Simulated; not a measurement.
# Single-point calculation, with input and output: CrPdO2

System: CrPdO2 (R-3m, 8 atoms in the cell).
Method: DFT PBE, scalar-relativistic, plane waves, PAW, spin-polarised.

The structure derives from a Materials Project entry. It belongs to a series of runs on one base structure; here: volume dafm2: 1.1 V/V0. Figures and captions count atoms from 1; the log counts them from 0 in places.

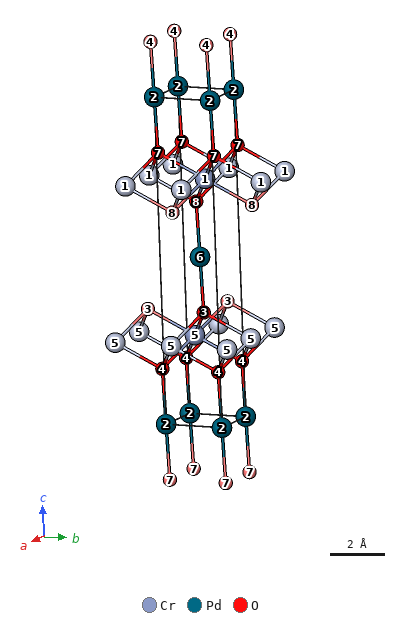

Fig. 1: The input geometry (ball-and-stick view of the reduced cell, seen slightly off an axis; neighbours outside the cell are drawn fainter; atoms are numbered from 1 in the order of the input). An atom can appear more than once, as a periodic image.

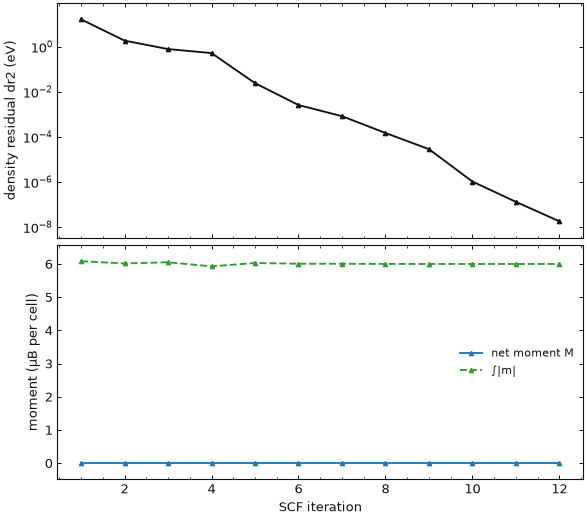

Fig. 2: Convergence of the self-consistent field: density residual dr2 and magnetic moment against the SCF iteration. The residual falls at every step. The net moment stays at 0.0 μB per cell.

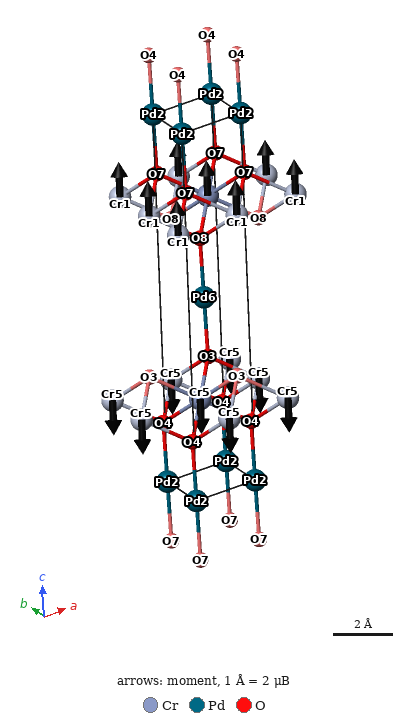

Fig. 3: Magnetic moments of the sites as black arrows (ball-and-stick view of the reduced cell, seen slightly off an axis; neighbours outside the cell are drawn fainter; atoms are numbered from 1 in the order of the input); small moments hardly show. The run is collinear, so the axis drawn is arbitrary. Site moments: Cr1 (2.40 μB); Cr5 (−2.40 μB). They are counted near the atoms and needn't add up to the moment of the cell.

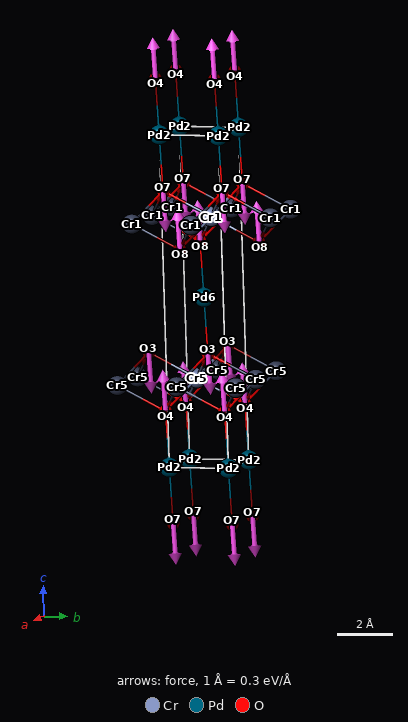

Fig. 4: Forces on the atoms as pink arrows (ball-and-stick view of the reduced cell, seen slightly off an axis; neighbours outside the cell are drawn fainter; atoms are numbered from 1 in the order of the input). The largest act on all 4 O atoms (0.48 eV/Å). The geometry is not a stationary point of this energy.

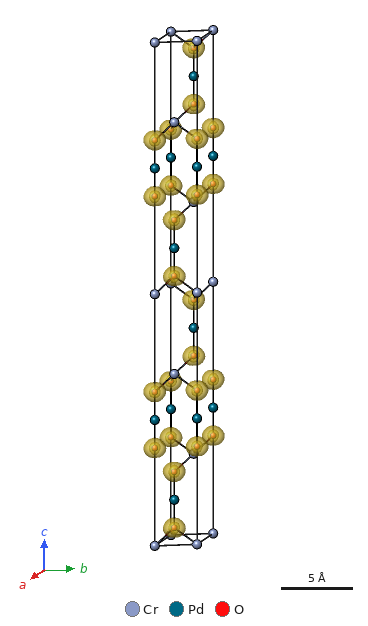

Fig. 5: Isosurface of the ELF at 0.75 (yellow), seen slightly off an axis. Core shells and regions of very low density are left out. Sticks mark near contacts. The outline is the cell set on symmetry axes of the magnetic structure. Values along the shortest contacts: Cr–O (2.04 Å): the ELF is about 0.20 at the midpoint (no shared pair; the contact is polar). Pd–O (2.08 Å): the ELF is about 0.15 at the midpoint; a polar contact without a shared pair, in a metal. The fields are those of the smooth PAW valence density.

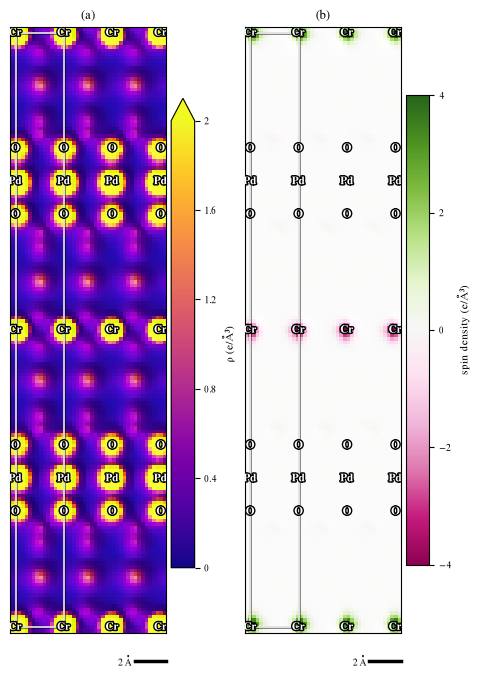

Fig. 6: (a) valence charge density (pseudo); (b) magnetisation density (up minus down) on the (100) plane of the conventional cell of the magnetic structure. The section cuts through Cr, Pd and O sites. Pd–O (2.08 Å): ρ is about 0.63 e/Å³ halfway. Away from the nuclei the density in this plane falls to 0.03 e/Å³ at its lowest. The cell of the calculation (8 atoms) carries 0.0 μB net.

The input that produced these results follows, with the program's output.

### The input
```yaml
crystal:
  lattice:
    - [1.5195744371, -0.8773267103, 12.427408981]
    - [-1.5195744371, -0.8773267103, 12.427408981]
    - [0.0, -3.5093068413, 12.427408981]
  atoms:
    - { symbol: Cr, position: [0.5, 0.5, 0.75], spin: 3.0 }
    - { symbol: Pd, position: [0.0, 0.0, 0.0] }
    - { symbol: O, position: [0.88867409, 0.88867409, 0.555662955] }
    - { symbol: O, position: [0.11132591, 0.11132591, 0.944337045] }
    - { symbol: Cr, position: [0.5, 0.5, 0.25], spin: -3.0 }
    - { symbol: Pd, position: [0.0, 0.0, 0.5] }
    - { symbol: O, position: [0.88867409, 0.88867409, 0.055662955] }
    - { symbol: O, position: [0.11132591, 0.11132591, 0.444337045] }
basis:
  ecutwfc: 420
kpoints:
  mp_grid: { grid: [18, 18, 9] }
hamiltonian:
  xc: pbe
scf:
  occupations: { method: gaussian, width: 0.1 }
  lower_state_search: "off"
output:
  forces: true
  stress: true
  eigenvalues: true
  populations: true
  write_density: true
  write_potential: true
  elf: true
  volumetric_format: npy
magnetization:
  spin_polarized: true
```

Launched with:
```bash
dft run input.yaml --threads 1 --pin off --max-ram 2560MiB --backend cpu --events-out ev --progress --plain --runs-dir out
```

### Log
```
basis.fft_grid_basis auto: the FFT boxes are laid along the combinations [[1, -1, 0], [0, 1, 0], [0, -1, 1]] of the cell's own vectors, 3.039, 12.551 and 3.039 Å long. The dense box has 24×90×24 points. Along the cell's own vectors, as sized, it would have 90×90×90, 14.06 times as many. Of the 12 symmetry operations that the crystal satisfies within crystal.symmetry.tolerance (time reversal apart; of a slab, those that keep its plane) the dense box along the cell's own vectors carries 12, and the one as laid loses 8 of those. basis.fft_grid_basis: typed keeps the cell's own vectors: state it where this run's energies or levels are differenced outside the engine with another run's, or held beside a run that keeps those vectors. Those combinations have planes normal to reciprocal vector 3, as the cell's own vectors have. Each planar average written beside output.write_density, output.write_potential has a row for each plane of the box: 24. The volumetric files lie along those combinations, not along the cell's own vectors: a cube or XSF file states them, and fields.json those of NumPy files.
Engine: dft, x86_64-unknown-linux-gnu
Pseudopotentials: kind: paw
Pseudopotential: Cr, paw, valence charge 14, recommended cutoff 420 eV (normal), Cr.paw
Pseudopotential: Pd, paw, valence charge 18, recommended cutoff 420 eV (normal), Pd.paw
Pseudopotential: O, paw, valence charge 6, recommended cutoff 420 eV (normal), O.paw
Functional definition: PBE
  parameter kappa = 0.804
  parameter beta = 0.06672455060314922
  exchange = pbe_x(kappa = kappa, mu = beta*pi^2/3)
  correlation = pbe_c(beta = beta)
Crystal: 8 atoms, lattice volume = 99.407 Å³
Basis set: ecut = 420 eV, 1931 PW (Γ), FFT grids on a1−a2, a2, −a2+a3, exchange–correlation on 48×180×48 points (8 copies of the dense FFT grid, shifted against one another)
Bands: 57, of which v1, the nominal top of the filled ones, is band 44 counted from 1 (43 counted from 0)
Symmetry: 12 space group operations
Space group: R-3m (ITA 166), of the structure as read, at distance tolerance 4.6e-5 Å
Magnetic group: BNS 166.102 (UNI 1332), of the structure as read, at distance tolerance 4.6e-5 Å
k-points: 290 of 2916
Non-local potential: Cr, projectors of the file, l = 0: 3, l = 1: 2, l = 2: 3, l = 3: 1
Non-local potential: Pd, projectors of the file, l = 0: 2, l = 1: 2, l = 2: 2, l = 3: 1
Non-local potential: O, projectors of the file, l = 0: 2, l = 1: 2, l = 2: 1
PAW form: soft (Blöchl's): semilocal exchange-correlation on the pseudo side does not see the compensation charge
PAW one-centre angular grid: Cr, 590 points (default); XC on 64 Gauss nodes
PAW one-centre angular grid: Pd, 590 points (default); XC on 64 Gauss nodes
PAW one-centre angular grid: O, 110 points (default); XC on 64 Gauss nodes
Initial density: superposition of atomic densities (chi_scale 0.1, normalization cell, long waves kept (reshape's long-wave potential 0.25 eV rms))
Starting moments: Σ|m| = 6 μB on 2 of 8 sites
Starting magnetic order: antiferromagnet; a translation exchanges its spin sublattices: spin-degenerate at every k-point
Initial wavefunctions: pseudopotential atomic-orbital guess
Functional: x = pbe(κ = 0.804, μ = 0.2195149727645171), c = pbe(β = 0.06672455060314922)
SCF iter   1: F=—  HF=-22972.323578 eV  |F-HF|=—  |Δ(HF+E_count)|=         —  Δρ=6.32e-2 (↑6.32e-2 ↓6.32e-2)  dr2=1.65e1  dr2_m=6.96e-1  M=0.000 μB ∫|m|=6.084 μB  β_m=0.30  ethr=3.10e-3  ⟨swp⟩=5.4  Hψ=53593  notcnv=0  defer=139
preconditioner: auto → Kerker (q_TF=auto, 2.673 Å⁻¹)  [metal: Δε(μ)=0.014 eV  Ē_g=9.100 eV  σ=0.100 eV  W_gap=0.08  n_scr=40 (ndim 8)  ℏωp=27.9 eV  f_vac=0.001  D(μ)=3.52/eV (n_scr^D=34)]
spin=Collinear: Kerker preconditioning applied to the charge; magnetization (m = ρ↑ − ρ↓) channel mixes plain (no charge-response kernel on spin).
SCF iter   2: F=—  HF=-22971.362243 eV  |F-HF|=—  |Δ(HF+E_count)|=   9.61e-1  Δρ=3.50e-2 (↑3.50e-2 ↓3.50e-2)  dr2=1.88e0  dr2_m=3.09e-1  M=0.000 μB ∫|m|=6.016 μB  β_m=0.30  ethr=3.10e-3  ⟨swp⟩=2.0  Hψ=25516  notcnv=0  defer=893
Mixer restart at iter 2: flushing history
spin-set hold released at iteration 2 (the charge has settled, or the pull on large starting moments outlasts its swing): the magnetisation degrees of freedom join the quasi-Newton model from the next iteration; the mixer history was flushed
SCF iter   3: F=—  HF=-22971.419272 eV  |F-HF|=—  |Δ(HF+E_count)|=   5.70e-2  Δρ=2.50e-2 (↑2.50e-2 ↓2.50e-2)  dr2=7.92e-1  dr2_m=1.96e-1  M=0.000 μB ∫|m|=6.051 μB  β_m=0.58  ethr=2.14e-3  ⟨swp⟩=2.0  Hψ=21045  notcnv=0  defer=1155
SCF iter   4: F=—  HF=-22971.642997 eV  |F-HF|=—  |Δ(HF+E_count)|=   2.24e-1  Δρ=1.17e-2 (↑1.17e-2 ↓1.17e-2)  dr2=5.26e-1  dr2_m=1.15e-2  M=0.000 μB ∫|m|=5.928 μB  β_m=0.50  ethr=9.00e-4  ⟨swp⟩=2.2  Hψ=26519  notcnv=0  defer=1169
SCF iter   5: F=—  HF=-22971.601065 eV  |F-HF|=—  |Δ(HF+E_count)|=   4.19e-2  Δρ=2.98e-3 (↑2.98e-3 ↓2.98e-3)  dr2=2.44e-2  dr2_m=2.59e-3  M=0.000 μB ∫|m|=6.030 μB  β_m=0.55  ethr=5.98e-4  ⟨swp⟩=2.0  Hψ=22537  notcnv=0  defer=1020
SCF iter   6: F=—  HF=-22971.601844 eV  |F-HF|=—  |Δ(HF+E_count)|=   7.79e-4  Δρ=1.22e-3 (↑1.22e-3 ↓1.22e-3)  dr2=2.61e-3  dr2_m=1.14e-4  M=0.000 μB ∫|m|=6.008 μB  β_m=0.68  ethr=2.78e-5  ⟨swp⟩=2.9  Hψ=27357  notcnv=0  defer=1020
SCF iter   7: F=—  HF=-22971.603046 eV  |F-HF|=—  |Δ(HF+E_count)|=   1.20e-3  Δρ=4.23e-4 (↑4.23e-4 ↓4.23e-4)  dr2=8.35e-4  dr2_m=1.48e-5  M=0.000 μB ∫|m|=6.006 μB  β_m=0.78  ethr=2.97e-6  ⟨swp⟩=2.0  Hψ=22416  notcnv=0  defer=1020
SCF iter   8: F=—  HF=-22971.603190 eV  |F-HF|=—  |Δ(HF+E_count)|=   1.44e-4  Δρ=1.51e-4 (↑1.51e-4 ↓1.51e-4)  dr2=1.50e-4  dr2_m=4.40e-7  M=0.000 μB ∫|m|=6.002 μB  β_m=0.85  ethr=9.49e-7  ⟨swp⟩=2.2  Hψ=22518  notcnv=0  defer=1020
SCF iter   9: F=—  HF=-22971.603193 eV  |F-HF|=—  |Δ(HF+E_count)|=   3.72e-6  Δρ=8.32e-5 (↑8.32e-5 ↓8.32e-5)  dr2=2.87e-5  dr2_m=8.35e-7  M=0.000 μB ∫|m|=6.000 μB  β_m=0.93  ethr=1.71e-7  ⟨swp⟩=2.7  Hψ=22448  notcnv=0  defer=1020
SCF iter  10: F=—  HF=-22971.604631 eV  |F-HF|=—  |Δ(HF+E_count)|=   1.44e-3  Δρ=1.85e-5 (↑1.85e-5 ↓1.85e-5)  dr2=1.05e-6  dr2_m=1.25e-8  M=0.000 μB ∫|m|=6.000 μB  β_m=0.96  ethr=3.26e-8  ⟨swp⟩=2.0  Hψ=27076  notcnv=0  defer=1020
SCF iter  11: F=—  HF=-22971.604631 eV  |F-HF|=—  |Δ(HF+E_count)|=   4.30e-7  Δρ=4.48e-6 (↑4.48e-6 ↓4.48e-6)  dr2=1.32e-7  dr2_m=4.97e-10  M=0.000 μB ∫|m|=6.000 μB  β_m=0.98  ethr=1.20e-9  ⟨swp⟩=2.2  Hψ=22648  notcnv=0  defer=1020
SCF iter  12: F=-22971.604631 eV  HF=-22971.604631 eV  |F-HF|=9.38e-9  |Δ(HF+E_count)|=   3.05e-8  Δρ=2.51e-6 (↑2.51e-6 ↓2.51e-6)  dr2=1.80e-8  dr2_m=4.23e-11  M=0.000 μB ∫|m|=6.000 μB  ethr=1.14e-10  ⟨swp⟩=13.7  Hψ=92317  notcnv=0
SCF 1 converged in 12 iterations: F = -22971.604631 eV  dr2 = 1.80e-8
  greatest PAW one-centre occupation: 1.000 electrons in one spin orbital (limit 2), on the Cr atom at site 4 (counted from 0), in its partial waves of l = 0
SCF converged after 12 iterations
Magnetization: 0.0000 μB (44.0000 up, 44.0000 down)
Absolute magnetization: 6.0039 μB (∫|ρ↑−ρ↓|, with the PAW one-centre terms)
Spin contamination: 3.0024 ħ² per cell (⟨S²⟩ above its minimum at these occupations)
Per-site moments (μB) at R_I (Å): [(2.398654422678424, 0.839620893290342), (1.1249221841471425e-15, 0.8560360547590483), (0.02886114221794835, 0.8396208932903417), (0.028861142217949283, 0.8396208932903423), (-2.398654422678423, 0.8396208932903417), (-1.120882264944852e-15, 0.856036054759049), (-0.02886114221794835, 0.8396208932903426), (-0.02886114221794892, 0.839620893290342)]
Free energy (F): -22971.604631 eV
Harris-Foulkes:  -22971.604631 eV  (|F-HF|=9.38e-9)
Internal energy: -22971.597680 eV  (E = F + TS)
E sigma→0 (E₀):  -22971.601156 eV
Entropy (-TS):   -0.006951 eV (-0.869 meV/atom)
Fermi energy:    11.829345 eV
--- Per-component energies (eV) ---
  E_band       = -992.343082
  E_kinetic    = 2393.064904
  E_local      = -8864.393520  (includes V_loc(G=0)·N_el)
  E_nonlocal   = 789.484095
  E_hartree    = 3555.587203
  E_xc         = -902.536126
  E_vxc        = -1143.519640  (∫ρ·V_xc dr)
  E_paw        = -10523.222588  (= ΣΔE_a)
  E_vpaw       = -1278.167058  (= ΣTr[D̂ρ^β])
  E_aug_tail   = 0.010380  (compensation charges beyond the density's cutoff)
  E_ewald      = -9419.592028
  E_smearing   = -0.006951  (= −TS)
  E_closure    = -0.000000  (closes the sum)
  Σ components = -22971.604631   (vs F -22971.604631, Δ=0.00e0)
--- Forces (eV/Å), atoms counted from 1 ---
  atom   1  Cr     0.00000000     0.00000000    -0.00000000
  atom   2  Pd     0.00000000     0.00000000     0.00000000
  atom   3  O      0.00000000    -0.00000000    -0.48033444
  atom   4  O     -0.00000000     0.00000000     0.48033444
  atom   5  Cr     0.00000000    -0.00000000    -0.00000000
  atom   6  Pd     0.00000000    -0.00000000    -0.00000000
  atom   7  O      0.00000000    -0.00000000    -0.48033444
  atom   8  O     -0.00000000     0.00000000     0.48033444
  max |Σ_I F_I| component: 5.55e-17 eV/Å
--- Stress (GPa, compression-positive) ---
      -10.924153      -0.000000      -0.000000
       -0.000000     -10.924153      -0.000000
       -0.000000      -0.000000     -14.657073
  P = ⅓ Tr σ = -12.1685 GPa (-121.685 kbar)
--- Band table (eV; the first three rows and the last of 580) ---
  k-point 0 ↑: bands = ["-72.0795", "-72.0795", "-61.2299", "-58.2934", "-38.1642", "-38.1642", "-37.5734", "-37.5734", "-37.5734", "-37.5734", "-32.5583", "-32.5065", "-32.5065", "-29.6490", "-29.6396", "-29.6396", "-7.7494", "-7.6227", "-6.5930", "-6.4152", "4.5424", "5.6268", "6.5789", "6.5789", "6.7335", "7.0672", "7.0672", "7.8830", "7.9137", "8.3606", "8.8160", "8.8160", "9.3442", "9.3442", "9.9129", "9.9129", "9.9203", "9.9203", "10.4971", "10.4971", "10.7761", "10.7761", "11.2203", "11.2203", "11.3063", "13.6423", "13.6423", "13.7680", "14.4205", "14.4205", "14.8084", "15.4898", "15.7180", "15.7180", "16.5687", "17.8645", "20.1081"]
  k-point 1 ↑: bands = ["-72.0785", "-72.0785", "-61.2282", "-58.2915", "-38.1628", "-38.1628", "-37.5852", "-37.5852", "-37.5764", "-37.5764", "-32.5554", "-32.5230", "-32.5102", "-29.6592", "-29.6452", "-29.6438", "-7.6451", "-7.5185", "-6.5986", "-6.4256", "4.6739", "5.7532", "6.0975", "6.5312", "6.6589", "7.1216", "7.4028", "8.0050", "8.2413", "8.3592", "8.6294", "8.6476", "8.9086", "9.1071", "9.8342", "9.8408", "10.0786", "10.0836", "10.4028", "10.5438", "10.7643", "10.8198", "11.0877", "11.2680", "11.3832", "13.6416", "13.8231", "13.8522", "14.1242", "14.3753", "14.8934", "15.2185", "15.6655", "15.8767", "17.1360", "18.4240", "20.3879"]
  k-point 2 ↑: bands = ["-72.0759", "-72.0759", "-61.2238", "-58.2866", "-38.1595", "-38.1595", "-37.6150", "-37.6150", "-37.5840", "-37.5840", "-32.5648", "-32.5479", "-32.5195", "-29.7083", "-29.6545", "-29.6356", "-7.3725", "-7.2447", "-6.6152", "-6.4524", "4.9957", "5.6715", "6.0769", "6.1458", "6.8485", "7.2401", "7.2543", "7.5449", "7.6412", "8.2966", "8.7096", "8.7787", "8.8582", "8.9829", "9.8716", "9.9848", "10.2141", "10.5016", "10.5130", "10.5211", "10.5562", "10.8104", "11.0005", "11.4057", "11.4704", "13.4242", "13.6364", "14.1845", "14.2066", "14.3151", "14.6540", "15.3075", "15.5752", "16.0404", "18.5296", "19.5563", "21.1324"]
  k-point 289 ↓: bands = ["-72.0792", "-72.0792", "-61.2294", "-58.2929", "-38.1638", "-38.1638", "-37.5764", "-37.5764", "-37.5741", "-37.5741", "-32.5576", "-32.5107", "-32.5074", "-29.6480", "-29.6447", "-29.6407", "-7.6762", "-7.6514", "-6.5159", "-6.4879", "4.8201", "5.1329", "6.4841", "6.6046", "6.8932", "7.0692", "7.6993", "7.7930", "7.9894", "7.9922", "8.8919", "8.9566", "8.9915", "9.0041", "9.8914", "9.8951", "9.9564", "9.9604", "10.5746", "10.5946", "10.8746", "10.9344", "11.0487", "11.0611", "11.3965", "13.6443", "13.6912", "14.0519", "14.3700", "14.4173", "14.6781", "15.0414", "15.6572", "15.7001", "17.4858", "17.6345", "20.3030"]
--- Löwdin populations: 8 sites ---
  site symbol       q [e]    m [muB]
     0     Cr     12.8327     2.7972
     1     Pd     17.1036    -0.0000
     2      O      6.8054     0.0200
     3      O      6.8054     0.0200
     4     Cr     12.8327    -2.7972
     5     Pd     17.1036    -0.0000
     6      O      6.8054    -0.0200
     7      O      6.8054    -0.0200
  spilling = 0.010291 (of n_electrons = 88.000000)
```

### File populations.tsv
```
# site	symbol	l	j	q_up	q_dn
# orbitals = lowdin
# n_electrons = 88.000000
# spilling = 0.010291
0	Cr	0_3S	-	0.996542	0.996547
0	Cr	0_4S	-	0.239272	0.209764
0	Cr	1_3P	-	2.996188	2.996609
0	Cr	2_3D	-	3.582958	0.814850
1	Pd	0_4S	-	0.997740	0.997740
1	Pd	1_4P	-	2.998501	2.998501
1	Pd	2_4D	-	4.555568	4.555568
2	O	0_2S	-	0.894279	0.894914
2	O	1_2P	-	2.518414	2.497826
3	O	0_2S	-	0.894279	0.894914
3	O	1_2P	-	2.518414	2.497826
4	Cr	0_3S	-	0.996547	0.996542
4	Cr	0_4S	-	0.209764	0.239272
4	Cr	1_3P	-	2.996609	2.996188
4	Cr	2_3D	-	0.814850	3.582958
5	Pd	0_4S	-	0.997740	0.997740
5	Pd	1_4P	-	2.998501	2.998501
5	Pd	2_4D	-	4.555568	4.555568
6	O	0_2S	-	0.894914	0.894279
6	O	1_2P	-	2.497826	2.518414
7	O	0_2S	-	0.894914	0.894279
7	O	1_2P	-	2.497826	2.518414
```

### Summary

| quantity | value |
| --- | --- |
| outcome | converged |
| space group (tolerance 0.01 Å) | R-3m (166) |
| electrons treated | 88 |
| free energy | −22971.6046 eV |
| Fermi energy | 11.829 eV |
| gap on the k-point mesh | none (metallic) |
| net moment of the cell | 0.00 μB |
| integrated absolute moment | 6.00 μB |
| pressure | −12.17 GPa |
| largest force (length of the vector) | 0.480 eV/Å |
| hardware | 1 thread of INTEL XEON PLATINUM @ 2.30GHz (Emerald Rapids), 24 GiB of memory available, shared host |
| wall time | 86 s |
| peak memory | 1.8 GiB |

### Notes

The cell is under a tension of 12.2 GPa at this level, so it is not at its equilibrium volume.
